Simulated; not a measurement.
Here is a crystal structure:

```
Li F
1.0
     3.97356    0.00000    0.00000
     0.00000    3.97356    0.00000
     0.00000    0.00000    3.97356
Li F
4 4
Direct
  0.00000 0.00000 0.00000
  0.00000 0.50000 0.50000
  0.50000 0.00000 0.50000
  0.50000 0.50000 0.00000
  0.50000 0.00000 0.00000
  0.50000 0.50000 0.50000
  0.00000 0.00000 0.50000
  0.00000 0.50000 0.00000
```

Give a crystallographic description of this input.

Its composition is LiF. Its lattice is face-centred cubic, its space group Fm-3m (No. 225). It adopts the structure known as rock salt (NaCl type). In the cell are 4 Li, 4 F, which makes 4 formula units. Li sits among six F in an octahedral arrangement at 1.99 Å. Each F atom is coordinated by six Li in an octahedral arrangement at 1.99 Å. The bonds build a three-dimensional framework.

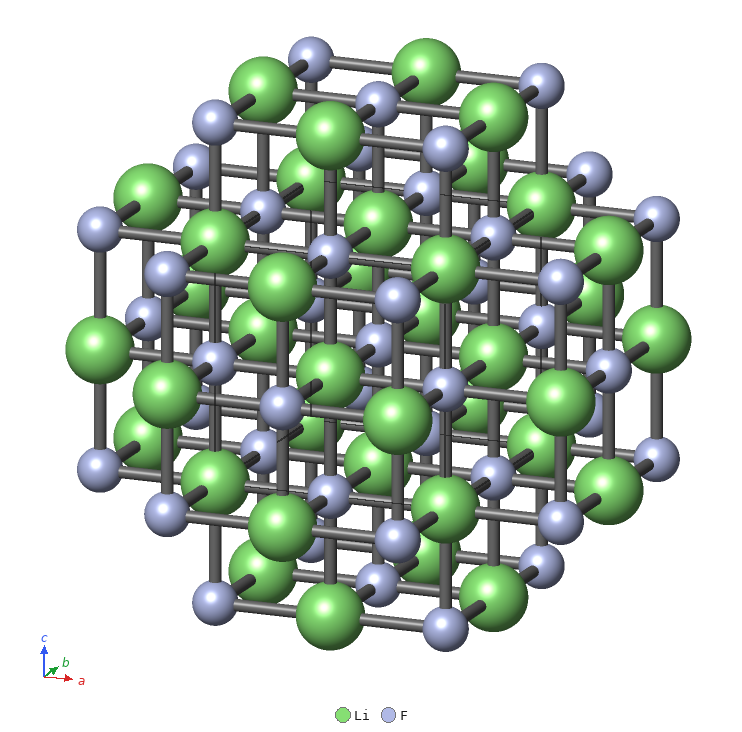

Ball-and-stick drawing of the structure, looking slightly off an axis. Thin lines show the conventional unit cell, with boundary atoms drawn in all their periodic places. Atoms of adjacent cells appear where they bond to atoms in the box.

It goes back to a structure as deposited in the Crystallography Open Database. The cell was then strained or its atoms displaced on purpose. It went into a calculation with the program.

Time and hardware: a run of the calculation behind this (2 atoms in its input) took 1 s on one thread of Arm Neoverse V2, with a peak memory of 0.27 GiB. Command: `dft run input.yaml --threads 1 --pin off --max-ram 3072MiB --backend cpu --events-out ev --progress --plain --runs-dir out`. The host was shared, so the time is rough. The program was a development build.
